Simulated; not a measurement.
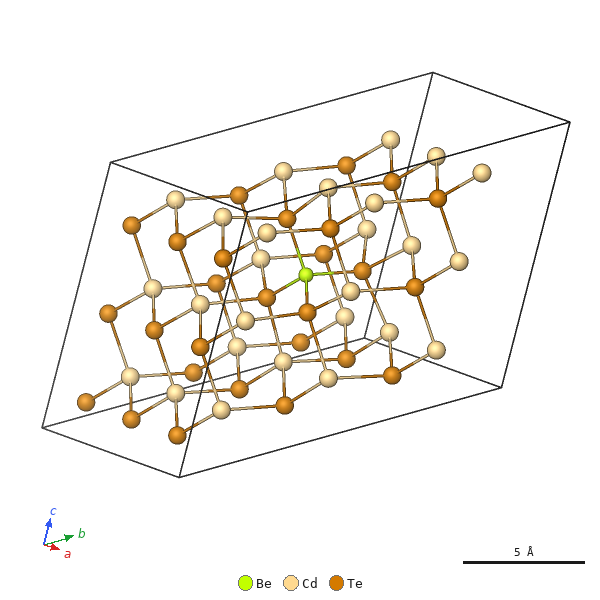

We look at a ball-and-stick model of the crystal slightly off an axis. Atoms at the boundary of the supercell (the box) are drawn once for each face, edge or corner they touch. The host is CdTe, in a cell of 54 sites, and the cell is neutral.

Identify the point defect.

Answer. Beryllium on a cadmium site (a substitutional impurity). It is bonded to four Te in a tetrahedral arrangement at about 2.6 Å.

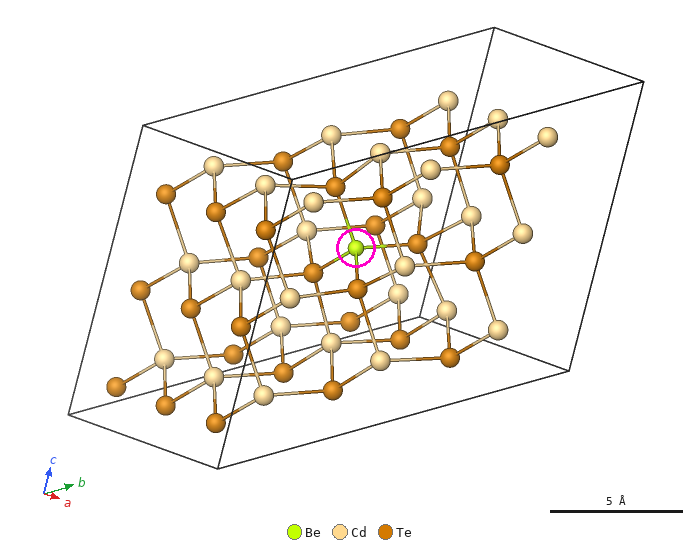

The same cell with a ring at the defect's site.

The atoms were relaxed in the host's cell with the program, DFT PBE, scalar-relativistic, plane waves, PAW.

Run time: the PBE relaxation behind this (54 atoms in its input) took 4.3 min of wall time on 8 threads of Arm Neoverse V2, with a peak memory of 12 GiB. The machine was shared with other jobs. The program was a development build.
